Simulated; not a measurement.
## Geometry relaxation of LiW16Se32 (part 3 of 3)

LiW16Se32 (defect cell, 49 atoms in the cell); DFT PBE, scalar-relativistic, plane waves, PAW, spin-polarised; cutoff 420 eV, 1×1×1 k-mesh, Gaussian smearing of 0.05 eV, collinear spins. The structure derives from a Materials Project entry.

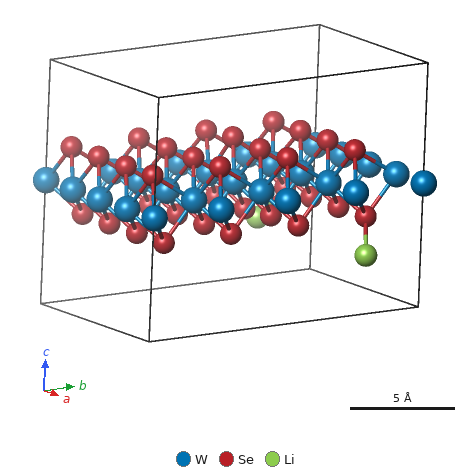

**Figure 1.** The geometry at step 9 of the log (ball-and-stick view of the cell of the calculation, with the vacuum cut short, seen slightly off an axis).

### Output, continued
```
--- Forces (eV/Å), atoms counted from 1 ---
  atom   1  W      0.00922941    -0.00636455    -0.00105801
  atom   2  W     -0.00021368    -0.00573783     0.00000787
  atom   3  W      0.00294662     0.00252976     0.00337056
  atom   4  W      0.00446043     0.00817778    -0.00127134
  atom   5  W      0.00867291    -0.00556932     0.00015120
  atom   6  W     -0.00747794    -0.00126792    -0.00119446
  atom   7  W     -0.01260142     0.00570324    -0.00134759
  atom   8  W      0.01017548     0.00310381    -0.00067791
  atom   9  W      0.00358969    -0.00744260    -0.00025715
  atom  10  W     -0.00661114     0.00427162    -0.00417627
  atom  11  W      0.00904814    -0.00471382     0.00128432
  atom  12  W      0.00513403     0.00481604    -0.00000802
  atom  13  W     -0.00680190     0.00135322     0.00143475
  atom  14  W     -0.00396205    -0.00003546     0.00140346
  atom  15  W     -0.00060306    -0.00226257     0.00279078
  atom  16  W     -0.01206100    -0.00181622    -0.00304805
  atom  17  Se    -0.00204405    -0.00058516    -0.00134835
  atom  18  Se    -0.00442681     0.00077466     0.00347763
  atom  19  Se     0.00056054    -0.00516870     0.00237733
  atom  20  Se    -0.00221721     0.00213634    -0.00026460
  atom  21  Se     0.00326830    -0.00247948    -0.00560833
  atom  22  Se    -0.00448851    -0.00147464    -0.00409861
  atom  23  Se    -0.00145390     0.00263106    -0.00183240
  atom  24  Se    -0.00063591    -0.00159758    -0.00219045
  atom  25  Se    -0.00260604     0.00532742    -0.00547953
  atom  26  Se    -0.00425090     0.00019337     0.00189016
  atom  27  Se    -0.00060264     0.00299096     0.00207888
  atom  28  Se     0.00121018    -0.01260154     0.00250033
  atom  29  Se     0.01192522     0.00605420     0.00245950
  atom  30  Se     0.00451344     0.00359486     0.00415859
  atom  31  Se    -0.00037578     0.00604365    -0.00262248
  atom  32  Se     0.00434698    -0.00383416    -0.00499405
  atom  33  Se    -0.00198628     0.00360045    -0.00265342
  atom  34  Se     0.00080143    -0.00073473    -0.00178382
  atom  35  Se    -0.00192709    -0.00595461     0.00105948
  atom  36  Se     0.00265752     0.00012311     0.00755473
  atom  37  Se     0.00195250    -0.00074201    -0.00372301
  atom  38  Se    -0.00152205    -0.00134817     0.00160582
  atom  39  Se    -0.00341026     0.00274881     0.00402734
  atom  40  Se    -0.00285106    -0.00077761    -0.00170507
  atom  41  Se     0.00161826    -0.00119226    -0.01191575
  atom  42  Se    -0.00485341     0.00450382     0.00364597
  atom  43  Se    -0.00568183     0.00109859     0.00419613
  atom  44  Se    -0.00141056    -0.00512320     0.01356522
  atom  45  Se     0.00296965     0.00600221     0.01024269
  atom  46  Se     0.00378021     0.00279670    -0.00171853
  atom  47  Se     0.00176959     0.00264934     0.00053036
  atom  48  Se     0.00044503    -0.00242562    -0.00508216
  atom  49  Li     0.00200047    -0.00197046    -0.00573007
  max |Σ_I F_I| component: 2.37e-5 eV/Å
--- Relaxed structure (9 steps of the walk, 8 accepted, 0 SCFs on fresh bases) ---
  F+E_penalty+E_count = -341399.39610129 eV   max|allowed force component| = 1.356e-2 eV/Å
  atoms:
    - { symbol: W, position: [0.5019961307288732, -0.001117002016363964, 0.000503634748194895] }
    - { symbol: W, position: [0.5018293482643877, 0.24913502689658804, 0.0006952392301579356] }
    - { symbol: W, position: [0.7511522071751613, 0.0004932414830587815, 0.0001536058141497838] }
    - { symbol: W, position: [-0.001234742804139028, 0.0027910383281471635, 0.000363931542886613] }
    - { symbol: W, position: [0.0010539138539583243, 0.24924780485482229, 0.0007709261243472299] }
    - { symbol: W, position: [-0.00134914171673714, 0.49821125279230244, 0.0003774430563960706] }
    - { symbol: W, position: [0.0012151038504921718, 0.7495378719320657, -0.0007139031380333881] }
    - { symbol: W, position: [0.2504447854575341, 0.0006291795337692287, 0.0006669077160489137] }
    - { symbol: W, position: [0.2504237689828056, 0.24855606695932222, 0.0006835222635323737] }
    - { symbol: W, position: [0.25784910674190453, 0.5034533090516289, 0.00046001477683698506] }
    - { symbol: W, position: [0.49405660054235656, 0.5028359275095091, 0.00045055350438698814] }
    - { symbol: W, position: [0.5018393221062818, 0.7486549652499256, 0.0006843018469670576] }
    - { symbol: W, position: [0.7526007340429353, 0.24835680387337253, 0.00048417200977121037] }
    - { symbol: W, position: [0.7527001425239331, 0.4987952888057883, 0.00047981677669088466] }
    - { symbol: W, position: [0.7511843198415915, 0.7481772415853375, 0.00016320243201470788] }
    - { symbol: W, position: [0.25778424386636356, 0.7385947217972016, 0.0004581638213577302] }
    - { symbol: Se, position: [0.8337994339495007, 0.10888182999909121, 0.8987208844824806] }
    - { symbol: Se, position: [0.3350968692624762, 0.10749509814431255, 0.8998573028914603] }
    - { symbol: Se, position: [0.33459435446153263, 0.3582842989943925, 0.9009432186923708] }
    - { symbol: Se, position: [0.33625625174254725, 0.6087291005849005, 0.8927084231623812] }
    - { symbol: Se, position: [0.5838309951988468, 0.10891680161918366, 0.8997866188174881] }
    - { symbol: Se, position: [0.5844055342670169, 0.35879471761366666, 0.9005049487307407] }
    - { symbol: Se, position: [0.8345892646681781, 0.3577059639756576, 0.8999066787963905] }
    - { symbol: Se, position: [0.8338206158879558, 0.6079742374424603, 0.8986539455048175] }
    - { symbol: Se, position: [0.8312702994216787, 0.8593918007912478, 0.8996727649682941] }
    - { symbol: Se, position: [0.08448874558763478, 0.1087168051731478, 0.8998810925444484] }
    - { symbol: Se, position: [0.08449782835861358, 0.35679015287049864, 0.8998935618262786] }
    - { symbol: Se, position: [0.08859593331447108, 0.6019471693221647, 0.9008085096496585] }
    - { symbol: Se, position: [0.0885736750263203, 0.8589716980653975, 0.9007757215577638] }
    - { symbol: Se, position: [0.33462239628020746, 0.8566308897562682, 0.9009256800038689] }
    - { symbol: Se, position: [0.5844528034550994, 0.6064684477598989, 0.9005254827108846] }
    - { symbol: Se, position: [0.5838535521487233, 0.8573435864654825, 0.8997996372373793] }
    - { symbol: Se, position: [0.8340841449574872, 0.057143929919769035, 0.10187192109390598] }
    - { symbol: Se, position: [0.33532223714951026, 0.05696803227277314, 0.1014367874745115] }
    - { symbol: Se, position: [0.33391293367964103, 0.3091065867685115, 0.1004722087197946] }
    - { symbol: Se, position: [0.33576318654227744, 0.5551618314667204, 0.107957419015322] }
    - { symbol: Se, position: [0.5848610306300935, 0.057647403411107814, 0.10119469851676016] }
    - { symbol: Se, position: [0.5844798084157082, 0.30880959181755546, 0.10069070257661974] }
    - { symbol: Se, position: [0.8344085131005654, 0.3074319061960518, 0.1013940254363222] }
    - { symbol: Se, position: [0.8340896727756663, 0.5577937526353381, 0.10195208659737809] }
    - { symbol: Se, position: [0.8355498639032347, 0.8072251729498755, 0.09989357932803081] }
    - { symbol: Se, position: [0.08434685608282845, 0.05746553115757427, 0.1014832945909258] }
    - { symbol: Se, position: [0.08434273503187109, 0.30738201942472193, 0.10149611970468628] }
    - { symbol: Se, position: [0.08624781915418056, 0.556939340326554, 0.09912008961081872] }
    - { symbol: Se, position: [0.0862130077356375, 0.8071735930897606, 0.09912484274601582] }
    - { symbol: Se, position: [0.3339553558274318, 0.8067417571898422, 0.10046276367722971] }
    - { symbol: Se, position: [0.5845311568668945, 0.5563075765597393, 0.10066055539715102] }
    - { symbol: Se, position: [0.5848563350137775, 0.8068910645410784, 0.1011765722327835] }
    - { symbol: Li, position: [0.005397746544686832, 0.7943924928587791, 0.8113295558793293] }
--- Löwdin populations: 49 sites ---
  site symbol       q [e]    m [muB]
     0      W     13.6043    -0.0016
     1      W     13.5996     0.0120
     2      W     13.6076    -0.0021
     3      W     13.6096     0.0505
     4      W     13.6102     0.0035
     5      W     13.6097     0.0523
     6      W     13.6202     0.0317
     7      W     13.6031     0.0248
     8      W     13.6030     0.0248
     9      W     13.6088     0.1144
    10      W     13.6032     0.0659
    11      W     13.5995     0.0116
    12      W     13.6018     0.0171
    13      W     13.6019     0.0180
    14      W     13.6076    -0.0019
    15      W     13.6089     0.1116
    16     Se     16.1150     0.0085
    17     Se     16.1012     0.0053
    18     Se     16.1155     0.0073
    19     Se     16.1306     0.0519
    20     Se     16.1009     0.0004
    21     Se     16.1073     0.0082
    22     Se     16.0962    -0.0005
    23     Se     16.1152     0.0089
    24     Se     16.2196     0.0017
    25     Se     16.0990    -0.0026
    26     Se     16.0990    -0.0026
    27     Se     16.2420     0.0160
    28     Se     16.2417     0.0159
    29     Se     16.1152     0.0071
    30     Se     16.1074     0.0081
    31     Se     16.1010     0.0004
    32     Se     16.0864     0.0073
    33     Se     16.0979     0.0051
    34     Se     16.1090     0.0094
    35     Se     16.0938     0.0472
    36     Se     16.0918     0.0004
    37     Se     16.1054     0.0079
    38     Se     16.0944    -0.0011
    39     Se     16.0860     0.0076
    40     Se     16.0883     0.0012
    41     Se     16.0913    -0.0024
    42     Se     16.0910    -0.0024
    43     Se     16.1082     0.0124
    44     Se     16.1081     0.0123
    45     Se     16.1088     0.0091
    46     Se     16.1053     0.0078
    47     Se     16.0918     0.0004
    48     Li      2.2583     0.0006
  spilling = 0.004572 (of n_electrons = 739.000000)
settings of this run that can trade accuracy for cost: output.eigenvalues: false. Do not mix this run's numbers with those of runs without the same settings; the input reference describes each key
```

### Trajectory as extended XYZ (Å, eV, eV/Å), 2 of the 9 frames kept, from step=1 to step=9
```
49
Lattice="-6.6359 11.4937 0.0000 6.6359 11.4937 0.0000 1.6590 2.8734 -16.6581" Properties=species:S:1:pos:R:3:forces:R:3 step=1 energy=-341397.91607
W    -3.3179    5.7468    0.0000   -0.0006   0.0494   0.0117
W    -1.6590    8.6203    0.0000   -0.0007   0.0697   0.0229
W    -4.9769    8.6203    0.0000   -0.2154  -0.1135   0.2192
W     0.0000    0.0000    0.0000    0.2700   0.0093  -0.2853
W     1.6590    2.8734    0.0000    0.0671   0.0014   0.0266
W     3.3179    5.7468    0.0000    0.1493   0.0259   0.0043
W     4.9741    8.6424    0.0335    0.4115  -0.1171  -1.3653
W    -1.6590    2.8734    0.0000    0.0255  -0.0237   0.0003
W     0.0000    5.7468    0.0000    0.0627   0.0218   0.0142
W     1.6590    8.6203    0.0000   -0.0347  -0.0159  -0.4953
W     0.0000   11.4937    0.0000    0.3142  -0.1667   0.0925
W     1.6590   14.3671    0.0000   -0.1010  -0.0227   0.0207
W    -3.3179   11.4937    0.0000   -0.0061   0.0451   0.0234
W    -1.6590   14.3671    0.0000   -0.0449   0.0157   0.0150
W     0.0000   17.2405    0.0000   -0.1554  -0.2722  -0.1187
W     3.3179   11.4937    0.0000   -0.0005   0.1174  -0.6286
Se   -3.3179   13.4093  -14.9959    0.0655  -0.0266   0.3193
Se    0.0000    7.6624  -14.9959   -0.0034   0.0026   0.2504
Se    1.6590   10.5359  -14.9959   -0.0232  -0.0109   0.3441
Se    3.4006   13.3651  -15.0123   -0.7946   0.4169   0.9418
Se   -1.6590   10.5359  -14.9959   -0.0079  -0.0024   0.2779
Se    0.0000   13.4093  -14.9959    0.0324   0.0126   0.2951
Se   -1.6590   16.2827  -14.9959    0.0022  -0.0059   0.2506
Se    0.0000   19.1561  -14.9959   -0.0143  -0.0875   0.2999
Se    1.6195   21.9795  -14.9759    0.5812   0.4409   0.4033
Se    1.6590    4.7890  -14.9959    0.0518   0.0900   0.2789
Se    3.3179    7.6624  -14.9959   -0.0202  -0.0229   0.3032
Se    5.0146   10.5830  -15.0126   -2.3647  -3.4780  -1.4705
Se    6.6414   13.4436  -15.0322    0.6926   1.4442   0.2289
Se    4.9769   16.2827  -14.9959   -0.0323   0.0755   0.3262
Se    1.6590   16.2827  -14.9959    0.0039  -0.0374   0.2972
Se    3.3179   19.1561  -14.9959    0.0333  -0.0256   0.2728
Se   -4.9769   10.5359   -1.6622    0.0025  -0.0073  -0.2667
Se   -1.6590    4.7890   -1.6622   -0.0107   0.0070  -0.2412
Se    0.0000    7.6624   -1.6622   -0.0205  -0.0020  -0.3120
Se    1.6590   10.5359   -1.6622    0.0233  -0.0441  -0.3816
Se   -3.3179    7.6624   -1.6622   -0.0094   0.0142  -0.2565
Se   -1.6590   10.5359   -1.6622    0.0073   0.0288  -0.2505
Se   -3.3179   13.4093   -1.6622   -0.0001  -0.0007  -0.2495
Se   -1.6590   16.2827   -1.6622   -0.0398   0.0247  -0.2622
Se    0.0000   19.1561   -1.6622   -0.1271   0.0944  -0.1867
Se    0.0000    1.9156   -1.6622    0.0152  -0.0095  -0.2590
Se    1.6590    4.7890   -1.6622    0.0227  -0.0036  -0.2693
Se    3.3179    7.6624   -1.6622    0.1401   0.1176  -0.2539
Se    4.9769   10.5359   -1.6622   -0.0282  -0.0274  -0.4223
Se    3.3179   13.4093   -1.6622    0.0030   0.0372  -0.3153
Se    0.0000   13.4093   -1.6622   -0.0319  -0.0291  -0.2458
Se    1.6590   16.2827   -1.6622    0.0217  -0.0015  -0.2827
Li    5.7908   11.9124  -13.8397    1.0883   1.3915   3.2776
49
Lattice="-6.6359 11.4937 0.0000 6.6359 11.4937 0.0000 1.6590 2.8734 -16.6581" Properties=species:S:1:pos:R:3:forces:R:3 step=9 energy=-341399.39610
W    -3.3378    5.7584   -0.0084    0.0092  -0.0064  -0.0011
W    -1.6757    8.6333   -0.0116   -0.0002  -0.0057   0.0000
W    -4.9810    8.6396   -0.0026    0.0029   0.0025   0.0034
W     0.0273    0.0189   -0.0061    0.0045   0.0082  -0.0013
W     1.6483    2.8791   -0.0128    0.0087  -0.0056   0.0002
W     3.3156    5.7119   -0.0063   -0.0075  -0.0013  -0.0012
W     4.9646    8.6269    0.0119   -0.0126   0.0057  -0.0013
W    -1.6566    2.8877   -0.0111    0.0102   0.0031  -0.0007
W    -0.0113    5.7371   -0.0114    0.0036  -0.0074  -0.0003
W     1.6306    8.7515   -0.0077   -0.0066   0.0043  -0.0042
W     0.0590   11.4593   -0.0075    0.0090  -0.0047   0.0013
W     1.6390   14.3747   -0.0114    0.0051   0.0048   0.0000
W    -3.3453   11.5061   -0.0081   -0.0068   0.0014   0.0014
W    -1.6841   14.3857   -0.0080   -0.0040   0.0000   0.0014
W    -0.0197   17.2336   -0.0027   -0.0006  -0.0023   0.0028
W     3.1914   11.4534   -0.0076   -0.0121  -0.0018  -0.0030
Se   -3.3195   13.4173  -14.9710   -0.0020  -0.0006  -0.0013
Se   -0.0175    7.6727  -14.9900   -0.0044   0.0008   0.0035
Se    1.6518   10.5525  -15.0080    0.0006  -0.0052   0.0024
Se    3.2891   13.4265  -14.8709   -0.0022   0.0021  -0.0003
Se   -1.6588   10.5477  -14.9888    0.0033  -0.0025  -0.0056
Se   -0.0032   13.4284  -15.0007   -0.0045  -0.0015  -0.0041
Se   -1.6716   16.2897  -14.9908   -0.0015   0.0026  -0.0018
Se   -0.0078   19.1537  -14.9699   -0.0006  -0.0016  -0.0022
Se    1.6791   22.0171  -14.9869   -0.0026   0.0053  -0.0055
Se    1.6536    4.8064  -14.9903   -0.0043   0.0002   0.0019
Se    3.2998    7.6578  -14.9906   -0.0006   0.0030   0.0021
Se    4.9009   10.5253  -15.0058    0.0012  -0.0126   0.0025
Se    6.6066   13.4791  -15.0052    0.0119   0.0061   0.0025
Se    4.9586   16.2806  -15.0077    0.0045   0.0036   0.0042
Se    1.6400   16.2756  -15.0011   -0.0004   0.0060  -0.0026
Se    3.3076   19.1501  -14.9890    0.0043  -0.0038  -0.0050
Se   -4.9867   10.5362   -1.6970   -0.0020   0.0036  -0.0027
Se   -1.6788    4.8003   -1.6897    0.0008  -0.0007  -0.0018
Se    0.0021    7.6794   -1.6737   -0.0019  -0.0060   0.0011
Se    1.6350   10.5502   -1.7984    0.0027   0.0001   0.0076
Se   -3.3306    7.6756   -1.6857    0.0020  -0.0007  -0.0037
Se   -1.6623   10.5565   -1.6773   -0.0015  -0.0013   0.0016
Se   -3.3287   13.4153   -1.6890   -0.0034   0.0027   0.0040
Se   -1.6643   16.2908   -1.6983   -0.0029  -0.0008  -0.0017
Se   -0.0222   19.1686   -1.6640    0.0016  -0.0012  -0.0119
Se   -0.0100    1.9215   -1.6905   -0.0049   0.0045   0.0036
Se    1.6484    4.7940   -1.6907   -0.0057   0.0011   0.0042
Se    3.2879    7.6774   -1.6512   -0.0014  -0.0051   0.0136
Se    4.9486   10.5531   -1.6512    0.0030   0.0060   0.0102
Se    3.3040   13.3995   -1.6735    0.0038   0.0028  -0.0017
Se   -0.0203   13.4017   -1.6768    0.0018   0.0026   0.0005
Se    1.6412   16.2870   -1.6854    0.0004  -0.0024  -0.0051
Li    6.5816   11.5238  -13.5152    0.0020  -0.0020  -0.0057
```

### Results in brief

| quantity | value |
| --- | --- |
| outcome | converged |
| electrons treated | 739 |
| free energy | −341399.3961 eV |
| Fermi energy | 3.410 eV |
| net moment of the cell | 0.82 μB |
| integrated absolute moment | 0.92 μB |
| final volume | 2541.05 Å³ |
| largest force (length of the vector) at the end | 0.015 eV/Å |
| hardware | 8 threads of Arm Neoverse V1, 24 GiB of memory available, shared host |
| wall time | 6.9 min (CPU time 53 min) |
| peak memory | 5.7 GiB |

### Remarks

Spin–orbit coupling is left out, which matters for W. The k-point mesh is coarse for a cell of this size, so the results may not be converged.
